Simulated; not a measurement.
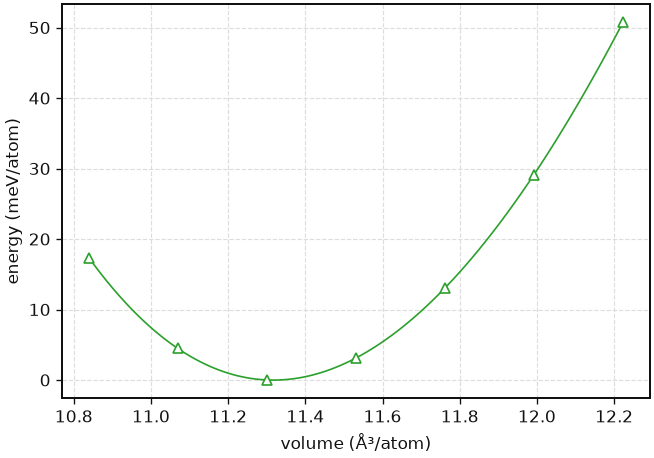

The picture above shows the energy against volume.

Computed with an electronic-structure code: plane-wave DFT, no spin polarisation; energies at scaled volumes of the given cell, shape and fractions fixed, counted from the fit's minimum, third-order Birch-Murnaghan fit. Level: PBEsol with D3(BJ).

For which of these solids was it computed?
A. SiC, P6_3mc (No. 186)
B. HfO₂, P2_1/c (No. 14)
C. Os, P6_3/mmc (No. 194)

B, HfO₂: energy from 0.00 meV/atom to 50.74 meV/atom, V0 11.32 Å³/atom, B0 256 GPa. The others give: SiC, energy from 0.19 meV/atom to 37.34 meV/atom, V0 10.16 Å³/atom, B0 229 GPa; Os, energy from 0 meV/atom to 122 meV/atom, V0 13.65 Å³/atom, B0 454 GPa.

For HfO₂, limits of the calculation: the atomic fractions, and in a volume scan the shape, are frozen while scaling, which makes layered, chain and framework solids too stiff.

For Os, limits of the calculation: the atomic fractions, and in a volume scan the shape, are frozen while scaling, which makes layered, chain and framework solids too stiff.

For SiC, limits of the calculation: the atomic fractions, and in a volume scan the shape, are frozen while scaling, which makes layered, chain and framework solids too stiff.

Cost: 3 timed runs behind this (PBEsol+D3(BJ) equation of state; inputs of 2 to 12 atoms) took 6.3 s to 2.2 min of wall time each, on 2 threads of Arm Neoverse V2 or Intel Xeon Platinum 8581C (Emerald Rapids). The hosts were shared with other jobs. The program was a development build.
